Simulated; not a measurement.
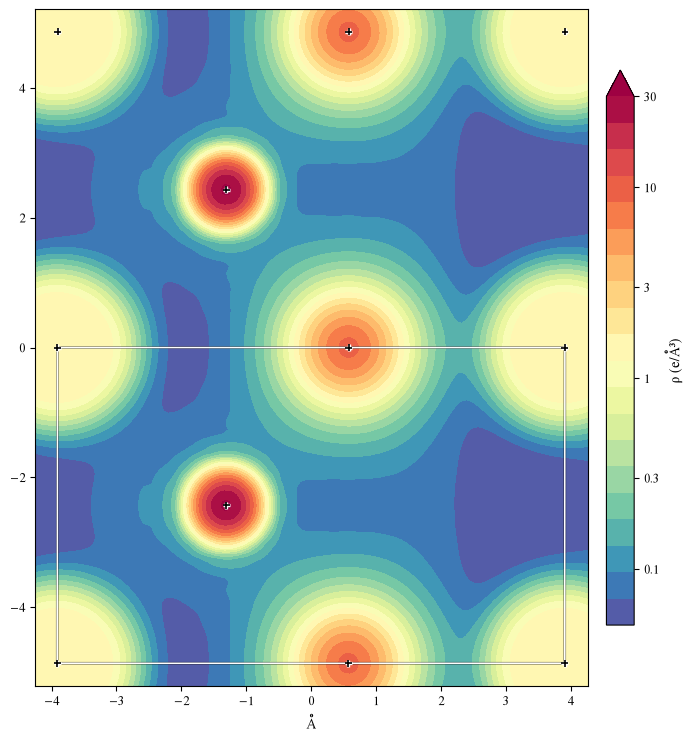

The valence electron density on a plane through atoms (crosses mark nuclei in the plane).

All numbers below come from an electronic-structure code, DFT, PAW plane waves, r2SCAN.

Candidates:
A. BaHCl, a = 4.40 Å, b = 4.40 Å, c = 7.22 Å, α = 90.00°, β = 90.00°, γ = 90.00°. Space group P4/nmm.
B. BaTiO₃, a = 5.65 Å, b = 5.65 Å, c = 3.99 Å, α = 90.00°, β = 90.00°, γ = 90.00°. Space group Pm-3m; computed without spin polarisation.
C. LaMgTl, a = 7.82 Å, b = 7.82 Å, c = 4.87 Å, α = 89.97°, β = 90.01°, γ = 120.00°. Space group P-62m; built by placing these elements on a known structure type.

### Which system is this?

Candidate C: LaMgTl on the (100) plane of the conventional cell, which holds La, Mg and Tl. La–Tl (3.33 Å): the density is about 0.15 e/Å³ at the midpoint. La–Mg (3.56 Å): the density is about 0.08 e/Å³ at the midpoint.

Run times: 3 timed runs behind this (inputs of 6 to 10 atoms) needed 35 s to 2.1 min of wall time each, on 2 threads (processor not recorded). The program was a development build.
